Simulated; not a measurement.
**Ti2P: density, localisation and related maps**

```xyz
12
Lattice="5.7485 0.0000 0.0000 0.0000 5.7485 0.0000 0.0000 0.0000 5.7485" Properties=species:S:1:pos:R:3 pbc="T T T"
P     0.0000    0.0000    0.0000
P     2.8742    2.8742    0.0000
P     2.8742    0.0000    2.8742
P     0.0000    2.8742    2.8742
Ti    1.4371    1.4371    1.4371
Ti    4.3114    4.3114    1.4371
Ti    4.3114    1.4371    4.3114
Ti    1.4371    4.3114    4.3114
Ti    4.3114    1.4371    1.4371
Ti    1.4371    4.3114    1.4371
Ti    1.4371    1.4371    4.3114
Ti    4.3114    4.3114    4.3114
```

Space group Fm-3m; computed without spin polarisation.

Computed with DFT PBEsol, scalar-relativistic, plane waves, PAW.

In a PAW calculation such maps are meaningful between the atoms, not at the nuclei.

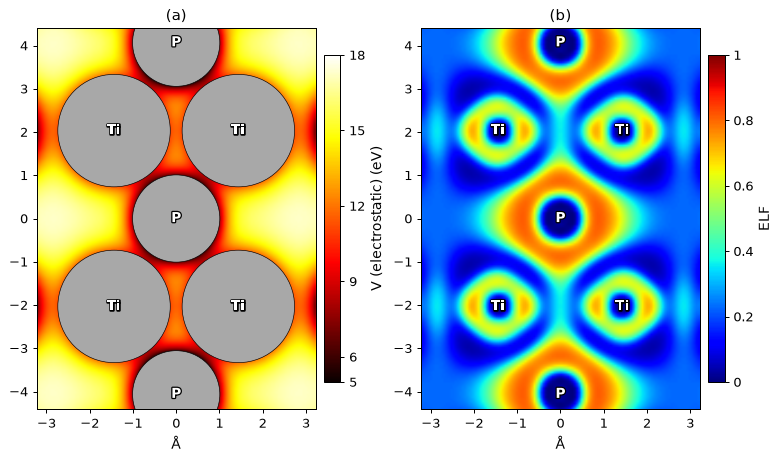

Figure 1. (a) electrostatic potential (local pseudopotential plus Hartree) felt by an electron; (b) ELF on the (110) plane of the conventional cell. Grey discs cover the atomic cores in the potential map.

Question: What does the map show?

Answer:
- The section cuts through P and Ti sites.
- Ti–P (2.49 Å): the ELF peaks at about 0.75 in the valence shell of P, 0.8 Å from its nucleus, and is about 0.35 at the midpoint.
- Ti–Ti (2.87 Å): the ELF is about 0.35 at the midpoint.
- The features right at Ti lie inside the PAW spheres, where the map follows smoothed inner orbitals and isn't to be read closely.
- Outside the cores the potential energy rises away from the atoms and is highest about 2.5 Å from the nearest atoms; its zero is arbitrary.

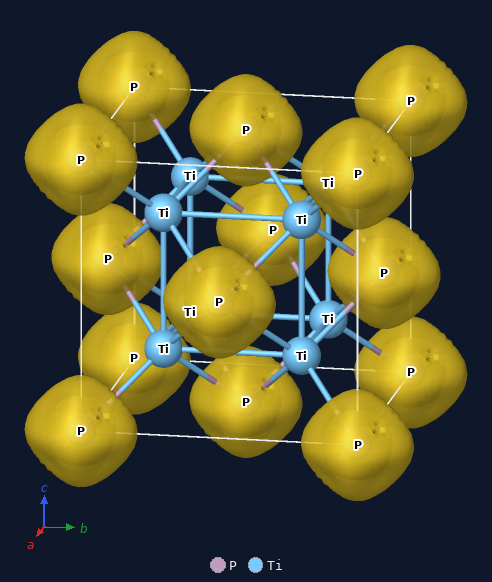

Figure 2. Isosurface of the electron localisation function at 0.75 (yellow), seen slightly off an axis. Core shells and regions of very low density are left out. Sticks mark near contacts.

Question: Where are the electrons localised?

Answer: The ELF exceeds this value in four regions wrapped around P (the valence shell of each), counted in one cell of 12 atoms. Regions shared between cells count once.

Question: Metal or insulator at this level of theory?

Answer: It has no gap at the Fermi level at this level of theory.

Timing: the PBEsol cell relaxation behind this (3 atoms in its input) took 14 s of wall time on one thread of Arm Neoverse V1, with a peak memory of 0.37 GiB. Command: `dft run input.yaml --threads 1 --pin off --max-ram 2560MiB --backend cpu --events-out ev --progress --plain --runs-dir out`. The host was shared, so the time is rough. The program was a development build.
